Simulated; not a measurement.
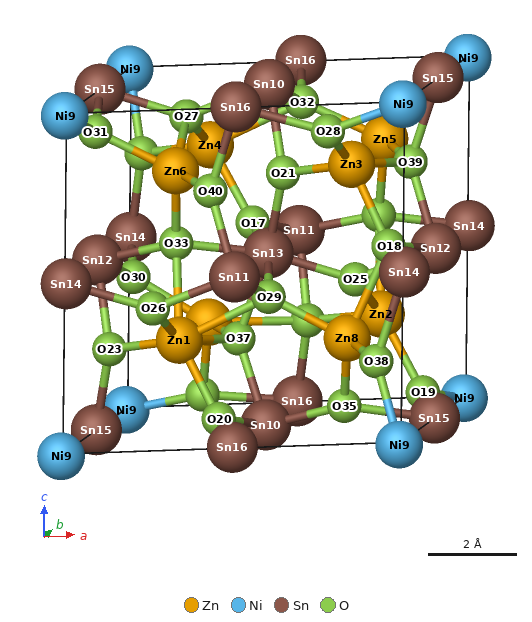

**Figure 1.** The starting structure (ball-and-stick view of the cell of the calculation, seen slightly off an axis; atoms are numbered from 1 in the order of the input). An atom can appear more than once, as a periodic image.

# Geometry relaxation, with input and output: Zn$_{8}$NiSn$_{7}$O$_{24}$ (charge −1) (part 1 of 5)

System: Zn$_{8}$NiSn$_{7}$O$_{24}$ (defect cell, 40 atoms in the cell, total charge −1).
Method: DFT PBE, scalar-relativistic, plane waves, PAW, spin-polarised.

The structure derives from a Materials Project entry. It belongs to a series of runs on one base structure; here: Ni on a Sn site (a), charge -1, atoms relaxed at the host's cell. Figures and captions count atoms from 1; the log counts them from 0 in places.

## Log
```
Engine: dft, x86_64-unknown-linux-gnu
Pseudopotentials: kind: paw
Pseudopotential: Zn, paw, valence charge 12, recommended cutoff 420 eV (normal), Zn.paw
Pseudopotential: Ni, paw, valence charge 18, recommended cutoff 420 eV (normal), Ni.paw
Pseudopotential: Sn, paw, valence charge 14, recommended cutoff 420 eV (normal), Sn.paw
Pseudopotential: O, paw, valence charge 6, recommended cutoff 420 eV (normal), O.paw
Functional definition: PBE
  parameter kappa = 0.804
  parameter beta = 0.06672455060314922
  exchange = pbe_x(kappa = kappa, mu = beta*pi^2/3)
  correlation = pbe_c(beta = beta)
Crystal: 40 atoms, lattice volume = 468.290 Å³
Basis set: ecut = 420 eV, 9093 PW (Γ), exchange–correlation on 108×108×108 points (8 copies of the dense FFT grid, shifted against one another)
Bands: 220, of which v1, the nominal top of the filled ones, is band 179 counted from 1 (178 counted from 0)
Symmetry: 1 space group operations
Space group: P1 (ITA 1), of the structure as read, at distance tolerance 7.8e-5 Å
Magnetic group: BNS 1.1 (UNI 1), of the structure as read, at distance tolerance 7.8e-5 Å
k-points: 4 of 8 (time reversal used)
Non-local potential: Zn, projectors of the file, l = 0: 2, l = 1: 2, l = 2: 3, l = 3: 1
Non-local potential: Ni, projectors of the file, l = 0: 3, l = 1: 2, l = 2: 3, l = 3: 1
Non-local potential: Sn, projectors of the file, l = 0: 2, l = 1: 2, l = 2: 2, l = 3: 2
Non-local potential: O, projectors of the file, l = 0: 2, l = 1: 2, l = 2: 1
PAW form: soft (Blöchl's): semilocal exchange-correlation on the pseudo side does not see the compensation charge
PAW one-centre angular grid: Zn, 590 points (default); XC on 64 Gauss nodes
PAW one-centre angular grid: Ni, 590 points (default); XC on 64 Gauss nodes
PAW one-centre angular grid: Sn, 590 points (default); XC on 64 Gauss nodes
PAW one-centre angular grid: O, 110 points (default); XC on 64 Gauss nodes
Initial density: superposition of atomic densities (chi_scale 0.1, normalization cell, long waves kept (reshape's long-wave potential 0.10 eV rms))
Starting moments: Σ|m| = 2 μB on 1 of 40 sites
Initial wavefunctions: pseudopotential atomic-orbital guess
Functional: x = pbe(κ = 0.804, μ = 0.2195149727645171), c = pbe(β = 0.06672455060314922)
SCF iter   1: F=—  HF=-88171.193294 eV  |F-HF|=—  |Δ(HF+E_count)|=         —  Δρ=5.49e-2 (↑4.28e-2 ↓5.49e-2)  dr2=2.62e1  dr2_m=1.11e0  M=1.224 μB ∫|m|=1.543 μB  β_m=0.30  ethr=3.10e-3  ⟨swp⟩=6.0  Hψ=6874  notcnv=0  defer=42
Mixer restart at iter 1: flushing history
preconditioner: auto → Resta (q_TF=auto, 2.608 Å⁻¹)  ε∞=4.7  [insulator: Δε(μ)=0.010 eV  Ē_g=16.596 eV  σ=0.010 eV  W_gap=0.51  n_scr=152 (ndim 8)  ℏωp=32.1 eV  f_vac=0.000  D(μ)=53.41/eV (n_scr^D=762)  ε∞_Penn≈4.7]
spin=Collinear: Resta preconditioning applied to the charge; magnetization (m = ρ↑ − ρ↓) channel mixes plain (no charge-response kernel on spin).
SCF iter   2: F=—  HF=-88168.183588 eV  |F-HF|=—  |Δ(HF+E_count)|=    3.01e0  Δρ=3.00e-2 (↑2.76e-2 ↓3.00e-2)  dr2=8.35e0  dr2_m=4.71e-1  M=1.312 μB ∫|m|=1.412 μB  β_m=0.44  ethr=3.10e-3  ⟨swp⟩=2.5  Hψ=3496  notcnv=0  defer=288
preconditioner: auto → Kerker (q_TF=auto, 2.608 Å⁻¹)  [metal: Δε(μ)=0.001 eV  Ē_g=16.321 eV  σ=0.010 eV  W_gap=0.08  n_scr=152 (ndim 8)  ℏωp=32.1 eV  f_vac=0.001  D(μ)=109.82/eV (n_scr^D=2192)]
spin=Collinear: Kerker preconditioning applied to the charge; magnetization (m = ρ↑ − ρ↓) channel mixes plain (no charge-response kernel on spin).
SCF iter   3: F=—  HF=-88166.903327 eV  |F-HF|=—  |Δ(HF+E_count)|=    1.28e0  Δρ=2.07e-2 (↑1.63e-2 ↓2.07e-2)  dr2=3.12e0  dr2_m=5.18e-1  M=1.000 μB ∫|m|=1.342 μB  β_m=0.46  ethr=2.34e-3  ⟨swp⟩=2.0  Hψ=2070  notcnv=0  defer=288
SCF iter   4: F=—  HF=-88166.731224 eV  |F-HF|=—  |Δ(HF+E_count)|=   1.72e-1  Δρ=8.47e-3 (↑8.47e-3 ↓5.97e-3)  dr2=3.62e-1  dr2_m=1.29e-1  M=1.000 μB ∫|m|=1.126 μB  β_m=0.50  ethr=8.75e-4  ⟨swp⟩=2.6  Hψ=3229  notcnv=0  defer=288
SCF iter   5: F=—  HF=-88166.787488 eV  |F-HF|=—  |Δ(HF+E_count)|=   5.63e-2  Δρ=4.73e-3 (↑4.73e-3 ↓2.88e-3)  dr2=9.34e-2  dr2_m=3.33e-2  M=1.000 μB ∫|m|=1.108 μB  β_m=0.67  ethr=1.01e-4  ⟨swp⟩=2.1  Hψ=2778  notcnv=0  defer=285
SCF iter   6: F=—  HF=-88166.943526 eV  |F-HF|=—  |Δ(HF+E_count)|=         —  Δρ=1.64e-2 (↑1.64e-2 ↓4.74e-3)  dr2=4.82e-1  dr2_m=3.95e-1  M=1.000 μB ∫|m|=1.133 μB  β_m=1.00  ethr=2.62e-5  ⟨swp⟩=2.5  Hψ=3244  notcnv=0  defer=285
Mixer restart at iter 6: flushing history
SCF iter   7: F=—  HF=-88166.997936 eV  |F-HF|=—  |Δ(HF+E_count)|=   5.44e-2  Δρ=2.27e-2 (↑2.27e-2 ↓8.08e-3)  dr2=1.33e0  dr2_m=6.78e-1  M=1.000 μB ∫|m|=1.111 μB  β_m=0.67  ethr=1.40e-5  ⟨swp⟩=4.0  Hψ=4171  notcnv=0  defer=282
SCF iter   8: F=—  HF=-88166.988355 eV  |F-HF|=—  |Δ(HF+E_count)|=   9.58e-3  Δρ=1.47e-2 (↑1.47e-2 ↓7.27e-3)  dr2=1.20e0  dr2_m=2.10e-1  M=1.000 μB ∫|m|=1.159 μB  β_m=0.54  ethr=1.40e-5  ⟨swp⟩=4.0  Hψ=4210  notcnv=0  defer=282
SCF iter   9: F=—  HF=-88166.835506 eV  |F-HF|=—  |Δ(HF+E_count)|=   1.53e-1  Δρ=6.77e-3 (↑6.77e-3 ↓1.44e-3)  dr2=6.78e-2  dr2_m=6.48e-2  M=1.000 μB ∫|m|=1.077 μB  β_m=0.77  ethr=1.40e-5  ⟨swp⟩=3.0  Hψ=3423  notcnv=0  defer=285
SCF iter  10: F=—  HF=-88166.919414 eV  |F-HF|=—  |Δ(HF+E_count)|=         —  Δρ=1.20e-2 (↑1.20e-2 ↓3.01e-3)  dr2=2.89e-1  dr2_m=2.01e-1  M=1.000 μB ∫|m|=1.135 μB  β_m=1.00  ethr=1.40e-5  ⟨swp⟩=2.5  Hψ=3377  notcnv=0  defer=285
Mixer restart at iter 10: flushing history
SCF iter  11: F=—  HF=-88166.939949 eV  |F-HF|=—  |Δ(HF+E_count)|=   2.05e-2  Δρ=1.57e-2 (↑1.57e-2 ↓6.06e-3)  dr2=7.61e-1  dr2_m=3.10e-1  M=1.000 μB ∫|m|=1.078 μB  β_m=0.77  ethr=1.40e-5  ⟨swp⟩=3.0  Hψ=3287  notcnv=0  defer=285
SCF iter  12: F=—  HF=-88166.999547 eV  |F-HF|=—  |Δ(HF+E_count)|=   5.96e-2  Δρ=1.30e-2 (↑1.30e-2 ↓6.66e-3)  dr2=9.95e-1  dr2_m=1.58e-1  M=1.000 μB ∫|m|=1.177 μB  β_m=0.59  ethr=1.40e-5  ⟨swp⟩=3.0  Hψ=4132  notcnv=0  defer=282
SCF iter  13: F=—  HF=-88166.839136 eV  |F-HF|=—  |Δ(HF+E_count)|=   1.60e-1  Δρ=2.27e-3 (↑2.27e-3 ↓9.48e-4)  dr2=2.46e-2  dr2_m=5.44e-3  M=1.000 μB ∫|m|=1.085 μB  β_m=0.59  ethr=1.40e-5  ⟨swp⟩=3.0  Hψ=3288  notcnv=0  defer=282
SCF iter  14: F=—  HF=-88166.836989 eV  |F-HF|=—  |Δ(HF+E_count)|=   2.15e-3  Δρ=1.66e-3 (↑1.66e-3 ↓5.99e-4)  dr2=5.50e-3  dr2_m=4.00e-3  M=1.000 μB ∫|m|=1.077 μB  β_m=0.66  ethr=6.88e-6  ⟨swp⟩=2.5  Hψ=3499  notcnv=0  defer=285
SCF iter  15: F=—  HF=-88166.837078 eV  |F-HF|=—  |Δ(HF+E_count)|=   8.91e-5  Δρ=1.11e-3 (↑1.11e-3 ↓4.87e-4)  dr2=3.50e-3  dr2_m=1.66e-3  M=1.000 μB ∫|m|=1.079 μB  β_m=0.60  ethr=1.54e-6  ⟨swp⟩=2.0  Hψ=3234  notcnv=0  defer=285
SCF iter  16: F=—  HF=-88166.836663 eV  |F-HF|=—  |Δ(HF+E_count)|=   4.16e-4  Δρ=5.05e-4 (↑5.05e-4 ↓1.36e-4)  dr2=1.05e-3  dr2_m=3.48e-4  M=1.000 μB ∫|m|=1.079 μB  β_m=0.64  ethr=9.81e-7  ⟨swp⟩=2.0  Hψ=3228  notcnv=0  defer=285
SCF iter  17: F=—  HF=-88166.836606 eV  |F-HF|=—  |Δ(HF+E_count)|=   5.63e-5  Δρ=4.64e-4 (↑4.64e-4 ↓1.25e-4)  dr2=5.78e-4  dr2_m=2.98e-4  M=1.000 μB ∫|m|=1.078 μB  β_m=0.76  ethr=2.94e-7  ⟨swp⟩=2.0  Hψ=2508  notcnv=0  defer=285
SCF iter  18: F=—  HF=-88166.952255 eV  |F-HF|=—  |Δ(HF+E_count)|=         —  Δρ=1.82e-2 (↑1.82e-2 ↓3.67e-3)  dr2=4.77e-1  dr2_m=4.75e-1  M=1.000 μB ∫|m|=1.133 μB  β_m=1.00  ethr=1.62e-7  ⟨swp⟩=2.0  Hψ=3201  notcnv=0  defer=285
Mixer restart at iter 18: flushing history
SCF iter  19: F=—  HF=-88166.959523 eV  |F-HF|=—  |Δ(HF+E_count)|=   7.27e-3  Δρ=2.26e-2 (↑2.26e-2 ↓7.29e-3)  dr2=1.22e0  dr2_m=6.78e-1  M=1.000 μB ∫|m|=1.112 μB  β_m=0.76  ethr=1.40e-5  ⟨swp⟩=3.5  Hψ=3998  notcnv=0  defer=285
SCF iter  20: F=—  HF=-88167.033896 eV  |F-HF|=—  |Δ(HF+E_count)|=   7.44e-2  Δρ=1.71e-2 (↑1.71e-2 ↓7.93e-3)  dr2=1.50e0  dr2_m=3.04e-1  M=1.000 μB ∫|m|=1.181 μB  β_m=0.59  ethr=1.40e-5  ⟨swp⟩=3.5  Hψ=4307  notcnv=0  defer=285
SCF iter  21: F=—  HF=-88166.835222 eV  |F-HF|=—  |Δ(HF+E_count)|=   1.99e-1  Δρ=6.95e-3 (↑6.95e-3 ↓1.39e-3)  dr2=6.97e-2  dr2_m=6.78e-2  M=1.000 μB ∫|m|=1.078 μB  β_m=0.79  ethr=1.40e-5  ⟨swp⟩=3.0  Hψ=3346  notcnv=0  defer=285
SCF iter  22: F=—  HF=-88166.848245 eV  |F-HF|=—  |Δ(HF+E_count)|=   1.30e-2  Δρ=5.41e-3 (↑5.41e-3 ↓1.81e-3)  dr2=1.00e-1  dr2_m=3.56e-2  M=1.000 μB ∫|m|=1.094 μB  β_m=0.75  ethr=1.40e-5  ⟨swp⟩=2.5  Hψ=3311  notcnv=0  defer=285
SCF iter  23: F=—  HF=-88166.841269 eV  |F-HF|=—  |Δ(HF+E_count)|=   6.98e-3  Δρ=1.97e-3 (↑1.97e-3 ↓1.15e-3)  dr2=2.80e-2  dr2_m=3.39e-3  M=1.000 μB ∫|m|=1.087 μB  β_m=0.62  ethr=1.40e-5  ⟨swp⟩=2.5  Hψ=3453  notcnv=0  defer=285
SCF iter  24: F=—  HF=-88166.836817 eV  |F-HF|=—  |Δ(HF+E_count)|=   4.45e-3  Δρ=2.77e-4 (↑2.77e-4 ↓1.96e-4)  dr2=3.25e-3  dr2_m=6.13e-5  M=1.000 μB ∫|m|=1.083 μB  β_m=0.67  ethr=7.85e-6  ⟨swp⟩=2.5  Hψ=3310  notcnv=0  defer=285
SCF iter  25: F=—  HF=-88166.836717 eV  |F-HF|=—  |Δ(HF+E_count)|=   1.00e-4  Δρ=2.76e-4 (↑2.76e-4 ↓1.18e-4)  dr2=8.06e-4  dr2_m=9.85e-5  M=1.000 μB ∫|m|=1.079 μB  β_m=0.60  ethr=9.09e-7  ⟨swp⟩=2.1  Hψ=3203  notcnv=0  defer=285
SCF iter  26: F=—  HF=-88166.836617 eV  |F-HF|=—  |Δ(HF+E_count)|=         —  Δρ=1.96e-4 (↑1.96e-4 ↓8.02e-5)  dr2=2.02e-4  dr2_m=5.90e-5  M=1.000 μB ∫|m|=1.078 μB  ethr=2.26e-7  ⟨swp⟩=2.0  Hψ=2489  notcnv=0  defer=285
Mixer restart at iter 26: flushing history
SCF iter  27: F=—  HF=-88166.836643 eV  |F-HF|=—  |Δ(HF+E_count)|=         —  Δρ=3.06e-4 (↑3.06e-4 ↓1.10e-4)  dr2=3.58e-4  dr2_m=1.33e-4  M=1.000 μB ∫|m|=1.078 μB  β_m=0.60  ethr=1.62e-7  ⟨swp⟩=4.8  Hψ=3816  notcnv=0  defer=285
SCF iter  28: F=—  HF=-88166.836619 eV  |F-HF|=—  |Δ(HF+E_count)|=   2.44e-5  Δρ=1.58e-4 (↑1.58e-4 ↓7.85e-5)  dr2=1.43e-4  dr2_m=2.41e-5  M=1.000 μB ∫|m|=1.077 μB  β_m=0.53  ethr=1.00e-7  ⟨swp⟩=2.0  Hψ=3461  notcnv=0  defer=285
SCF iter  29: F=—  HF=-88166.836606 eV  |F-HF|=—  |Δ(HF+E_count)|=   1.28e-5  Δρ=8.45e-5 (↑8.45e-5 ↓3.28e-5)  dr2=7.40e-5  dr2_m=1.05e-5  M=1.000 μB ∫|m|=1.078 μB  β_m=0.64  ethr=4.01e-8  ⟨swp⟩=2.0  Hψ=3200  notcnv=0  defer=285
SCF iter  30: F=—  HF=-88166.836599 eV  |F-HF|=—  |Δ(HF+E_count)|=   6.59e-6  Δρ=5.10e-5 (↑5.10e-5 ↓2.64e-5)  dr2=3.47e-5  dr2_m=2.53e-6  M=1.000 μB ∫|m|=1.077 μB  β_m=0.59  ethr=2.07e-8  ⟨swp⟩=2.0  Hψ=2496  notcnv=0  defer=285
SCF iter  31: F=—  HF=-88166.836595 eV  |F-HF|=—  |Δ(HF+E_count)|=   4.61e-6  Δρ=6.97e-5 (↑6.97e-5 ↓1.86e-5)  dr2=1.46e-5  dr2_m=6.75e-6  M=1.000 μB ∫|m|=1.077 μB  β_m=0.79  ethr=9.72e-9  ⟨swp⟩=2.0  Hψ=3187  notcnv=0  defer=285
SCF iter  32: F=—  HF=-88166.836597 eV  |F-HF|=—  |Δ(HF+E_count)|=   1.64e-6  Δρ=5.80e-5 (↑5.80e-5 ↓3.26e-5)  dr2=1.64e-5  dr2_m=3.44e-6  M=1.000 μB ∫|m|=1.077 μB  β_m=0.71  ethr=4.09e-9  ⟨swp⟩=2.0  Hψ=3192  notcnv=0  defer=285
SCF iter  33: F=—  HF=-88166.836594 eV  |F-HF|=—  |Δ(HF+E_count)|=   2.44e-6  Δρ=4.43e-5 (↑4.43e-5 ↓9.62e-6)  dr2=6.38e-6  dr2_m=2.49e-6  M=1.000 μB ∫|m|=1.077 μB  β_m=0.81  ethr=4.09e-9  ⟨swp⟩=2.0  Hψ=3192  notcnv=0  defer=285
SCF iter  34: F=—  HF=-88166.836594 eV  |F-HF|=—  |Δ(HF+E_count)|=   3.81e-7  Δρ=8.13e-6 (↑8.13e-6 ↓7.35e-6)  dr2=1.13e-6  dr2_m=4.63e-9  M=1.000 μB ∫|m|=1.077 μB  β_m=0.71  ethr=1.79e-9  ⟨swp⟩=2.5  Hψ=3200  notcnv=0  defer=285
SCF iter  35: F=—  HF=-88166.836594 eV  |F-HF|=—  |Δ(HF+E_count)|=   7.88e-8  Δρ=3.76e-5 (↑3.76e-5 ↓4.60e-6)  dr2=2.03e-6  dr2_m=1.49e-6  M=1.000 μB ∫|m|=1.077 μB  β_m=0.74  ethr=3.17e-10  ⟨swp⟩=12.4  Hψ=15112  notcnv=0
SCF iter  36: F=-88166.836593 eV  HF=-88166.836594 eV  |F-HF|=3.09e-7  |Δ(HF+E_count)|=   9.02e-8  Δρ=2.11e-5 (↑2.11e-5 ↓1.40e-6)  dr2=5.67e-7  dr2_m=4.66e-7  M=1.000 μB ∫|m|=1.077 μB  ethr=3.17e-10  ⟨swp⟩=8.5  Hψ=10672  notcnv=0
SCF 1 converged in 36 iterations: F = -88166.836593 eV  dr2 = 5.67e-7
  greatest PAW one-centre occupation: 1.001 electrons in one spin orbital (limit 2), on the Ni atom at site 8 (counted from 0), in its partial waves of l = 1
relax step   1: F+E_penalty+E_count = -88166.83659322 eV  Δ(F+E_penalty+E_count) = +0.000e0 eV  max|allowed force component| = 9.816e-1 eV/Å  Δτ_max = 0.0000 Å  (36 SCF iters, dr2 threshold 1.56e-5 eV, accepted)
Initial density: handed on by an earlier stage of this run
Starting moments: Σ|m| = 2 μB on 1 of 40 sites; this step starts from the density that it was given
Initial wavefunctions: those handed on with the density
iter 1 solved again at ethr=1.95e-5 eV; its pass at ethr=3.10e-3 eV (dr2=6.97e-2 eV) is discarded
SCF iter   1: F=—  HF=-88167.058185 eV  |F-HF|=—  |Δ(HF+E_count)|=         —  Δρ=4.76e-3 (↑4.76e-3 ↓2.68e-3)  dr2=6.94e-2  dr2_m=2.54e-2  M=1.000 μB ∫|m|=1.110 μB  β_m=0.65  ethr=1.95e-5  ⟨swp⟩=2.0  Hψ=4746  notcnv=0  defer=288
preconditioner: auto → Kerker (q_TF=auto, 2.587 Å⁻¹)  [metal: Δε(μ)=0.010 eV  Ē_g=15.958 eV  σ=0.010 eV  W_gap=0.48  n_scr=134 (ndim 8)  ℏωp=32.1 eV  f_vac=0.017  D(μ)=38.00/eV (n_scr^D=454)]
spin=Collinear: Kerker preconditioning applied to the charge; magnetization (m = ρ↑ − ρ↓) channel mixes plain (no charge-response kernel on spin).
SCF iter   2: F=—  HF=-88167.048443 eV  |F-HF|=—  |Δ(HF+E_count)|=   9.74e-3  Δρ=1.37e-3 (↑1.27e-3 ↓1.37e-3)  dr2=1.49e-2  dr2_m=3.53e-4  M=1.000 μB ∫|m|=1.098 μB  β_m=0.46  ethr=1.94e-5  ⟨swp⟩=2.5  Hψ=3247  notcnv=0  defer=288
preconditioner: auto → Resta (q_TF=auto, 2.608 Å⁻¹)  ε∞=5.0  [insulator: Δε(μ)=0.013 eV  Ē_g=15.946 eV  σ=0.010 eV  W_gap=0.50  n_scr=152 (ndim 8)  ℏωp=32.1 eV  f_vac=0.017  D(μ)=52.08/eV (n_scr^D=738)  ε∞_Penn≈5.0]
spin=Collinear: Resta preconditioning applied to the charge; magnetization (m = ρ↑ − ρ↓) channel mixes plain (no charge-response kernel on spin).
SCF iter   3: F=—  HF=-88167.047320 eV  |F-HF|=—  |Δ(HF+E_count)|=   1.12e-3  Δρ=2.06e-3 (↑2.06e-3 ↓7.13e-4)  dr2=1.16e-2  dr2_m=5.47e-3  M=1.000 μB ∫|m|=1.112 μB  β_m=0.46  ethr=4.18e-6  ⟨swp⟩=2.5  Hψ=3372  notcnv=0  defer=288
SCF iter   4: F=—  HF=-88167.047252 eV  |F-HF|=—  |Δ(HF+E_count)|=   6.84e-5  Δρ=2.60e-4 (↑2.55e-4 ↓2.60e-4)  dr2=8.99e-4  dr2_m=4.19e-5  M=1.000 μB ∫|m|=1.107 μB  β_m=0.49  ethr=3.24e-6  ⟨swp⟩=2.5  Hψ=3358  notcnv=0  defer=288
SCF iter   5: F=—  HF=-88167.047382 eV  |F-HF|=—  |Δ(HF+E_count)|=   1.30e-4  Δρ=1.94e-4 (↑1.80e-4 ↓1.94e-4)  dr2=6.97e-4  dr2_m=8.84e-6  M=1.000 μB ∫|m|=1.107 μB  β_m=0.58  ethr=2.52e-7  ⟨swp⟩=2.0  Hψ=3199  notcnv=0  defer=288
SCF iter   6: F=—  HF=-88167.047731 eV  |F-HF|=—  |Δ(HF+E_count)|=   3.49e-4  Δρ=2.09e-4 (↑2.09e-4 ↓1.22e-4)  dr2=2.36e-4  dr2_m=6.18e-5  M=1.000 μB ∫|m|=1.105 μB  β_m=0.79  ethr=1.95e-7  ⟨swp⟩=2.0  Hψ=3212  notcnv=0  defer=288
SCF iter   7: F=—  HF=-88167.047818 eV  |F-HF|=—  |Δ(HF+E_count)|=   8.72e-5  Δρ=1.26e-4 (↑1.26e-4 ↓8.34e-5)  dr2=9.97e-5  dr2_m=1.89e-5  M=1.000 μB ∫|m|=1.106 μB  β_m=0.71  ethr=6.60e-8  ⟨swp⟩=2.0  Hψ=3196  notcnv=0  defer=288
SCF iter   8: F=—  HF=-88167.047806 eV  |F-HF|=—  |Δ(HF+E_count)|=   1.21e-5  Δρ=6.61e-5 (↑6.61e-5 ↓2.27e-5)  dr2=1.41e-5  dr2_m=5.63e-6  M=1.000 μB ∫|m|=1.106 μB  β_m=0.69  ethr=2.79e-8  ⟨swp⟩=2.0  Hψ=3001  notcnv=0  defer=288
SCF iter   9: F=—  HF=-88167.047809 eV  |F-HF|=—  |Δ(HF+E_count)|=   2.91e-6  Δρ=1.81e-4 (↑1.81e-4 ↓3.43e-5)  dr2=6.96e-5  dr2_m=3.26e-5  M=1.000 μB ∫|m|=1.105 μB  β_m=0.58  ethr=3.95e-9  ⟨swp⟩=2.0  Hψ=2983  notcnv=0  defer=288
SCF iter  10: F=-88167.047799 eV  HF=-88167.047806 eV  |F-HF|=6.45e-6  |Δ(HF+E_count)|=   2.75e-6  Δρ=3.87e-5 (↑3.87e-5 ↓1.91e-5)  dr2=7.69e-6  dr2_m=1.07e-6  M=1.000 μB ∫|m|=1.106 μB  ethr=3.95e-9  ⟨swp⟩=15.5  Hψ=14225  notcnv=0
SCF 2 converged in 10 iterations: F = -88167.047799 eV  dr2 = 7.69e-6
[... from here on the iterations of each SCF are left out, up to the last one ...]
relax step   2: F+E_penalty+E_count = -88167.04779949 eV  Δ(F+E_penalty+E_count) = -2.112e-1 eV  max|allowed force component| = 7.035e-1 eV/Å  Δτ_max = 0.0504 Å  (10 SCF iters, dr2 threshold 6.02e-5 eV, accepted)
[... from here on the SCF iterations and repeated set-up lines of each step are left out, up to the last step ...]
SCF 3 converged in 9 iterations: F = -88167.151987 eV  dr2 = 1.24e-5
relax step   3: F+E_penalty+E_count = -88167.15198658 eV  Δ(F+E_penalty+E_count) = -1.042e-1 eV  max|allowed force component| = 2.271e-1 eV/Å  Δτ_max = 0.0718 Å  (9 SCF iters, dr2 threshold 3.09e-5 eV, accepted)
SCF 4 converged in 6 iterations: F = -88167.170819 eV  dr2 = 2.33e-6
relax step   4: F+E_penalty+E_count = -88167.17081908 eV  Δ(F+E_penalty+E_count) = -1.883e-2 eV  max|allowed force component| = 1.385e-1 eV/Å  Δτ_max = 0.0246 Å  (6 SCF iters, dr2 threshold 5.37e-6 eV, accepted)
SCF 5 converged in 8 iterations: F = -88167.178380 eV  dr2 = 5.21e-7
relax step   5: F+E_penalty+E_count = -88167.17837995 eV  Δ(F+E_penalty+E_count) = -7.561e-3 eV  max|allowed force component| = 3.757e-2 eV/Å  Δτ_max = 0.0147 Å  (8 SCF iters, dr2 threshold 2.00e-6 eV, accepted)
```

The PBE relaxation behind this (40 atoms in its input) took 8.2 min (wall time) on 4 threads of Intel Xeon Platinum 8175M (Skylake/Cascade Lake), with a peak memory of 2.7 GiB. Command: `dft run input.yaml --threads 4 --pin off --max-ram 10240MiB --backend cpu --events-out ev --progress --plain --runs-dir out`. The machine was shared, so the time is rough. The program was a development build.
